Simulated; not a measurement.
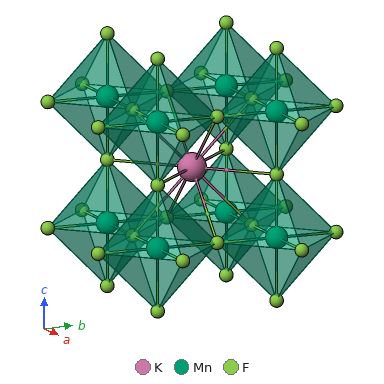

System: KMnF₃, space group Pm-3m (No. 221). The picture shows the cell.

The given structure:
```yaml
crystal:
  lattice:
    - [4.18633, 0.00000, 0.00000]
    - [0.00000, 4.18633, 0.00000]
    - [0.00000, 0.00000, 4.18633]
  atoms:
    - { symbol: K, position: [0.50000, 0.50000, 0.50000] }
    - { symbol: Mn, position: [0.00000, 0.00000, 0.00000] }
    - { symbol: F, position: [0.50000, 0.00000, 0.00000] }
    - { symbol: F, position: [0.00000, 0.50000, 0.00000] }
    - { symbol: F, position: [0.00000, 0.00000, 0.50000] }
```

Computed with an electronic-structure code: plane-wave density functional theory, PAW datasets, Gaussian smearing 0.05 eV: magnetic starts at the geometry given; energies counted from the first row's state on a like mesh; signs (u up, d down) over the magnetic atoms in order. Level: r2SCAN, collinear spin.

PAW set soft_2; wave cutoff 500 eV; k mesh of first row 6×6×6.

Key: 1 = ferromagnetic (signs u); 2 = no spin polarisation; 3 = small parallel starting moments (signs u).

What does the calculation give for the energy relative to the first start of each magnetic start?

Among these starts the lowest are no. 1 and no. 3, which are equal within what the calculation resolves; no. 2 is 750 meV/atom higher. In rising order: no. 1 (0), no. 3 (0), no. 2 (750), in meV/atom. The largest moment, in μB, is 4.226 for no. 1, 0.000 for no. 2 and 4.226 for no. 3. The pressure, in GPa, is 0.01 for no. 1, −10.85 for no. 2 and 0.01 for no. 3. The gap on the k mesh, in eV, is 2.019 for no. 1, 0.000 for no. 2 and 2.019 for no. 3.

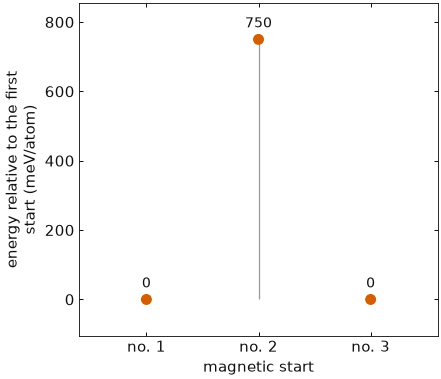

Run times: 3 of the runs behind this (r2SCAN single point; inputs of 5 atoms) needed 2 to 7.7 s of wall time each, on 4 threads of Arm Neoverse V2. Launch command: `dft run input.yaml --threads 4 --pin off --max-ram 7168MiB --backend cpu --events-out ev --progress --plain --runs-dir out`. The hosts were shared, and the program was a development build.
